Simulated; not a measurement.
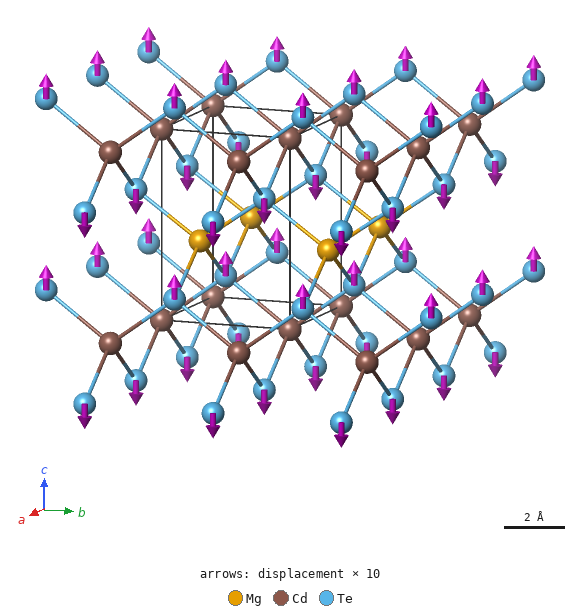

A symmetric starting cell of MgCdTe₂. The purple arrows show how the atoms are displaced (without the part that the change of the cell carries along), magnified 10 times. Besides, the cell is strained by +1.1 % along c and −1.9 % across it (volume −2.8 %). Style: ball-and-stick. Shown: the cell of the calculation, repeated 2 × 2 × 1 with one cell outlined, slightly off an axis.

Theory: DFT PBEsol, scalar-relativistic, plane waves, PAW. Settings: plane-wave cutoff 420 eV; k-point mesh 6 × 6 × 4; occupations gaussian; smearing width 0.02 eV; no spin polarisation.

Describe the displacements and the computed response.

Answer. The Te atoms are displaced by 0.09 Å relative to the cell. No relaxation follows. The starting cell wasn't computed here and needn't be at equilibrium, so pressure and forces aren't due to the change alone. The pressure is 0.2 GPa (not all of it need come from the change, since the unchanged cell can be under pressure at this level too). The principal stresses (compression positive) are −0.5 GPa along c and 0.5 GPa across it. The largest forces, 0.72 eV/Å, act on 2 Te atoms of the calculation's cell. The forces point straight back along the displacements (cosine −1.00). Some distances before and after: Mg–Te 2.800 → 2.724 Å, Cd–Te 2.841 → 2.867 Å. The space group stays P-4m2 (No. 115).

The PBEsol single point behind this (4 atoms in its input) took 22 s on one thread (processor not recorded). The command was `dft run input.yaml --threads 1 --pin off --max-ram 1331MiB --backend cpu --events-out ev --progress --plain --runs-dir out`. The program was a development build.
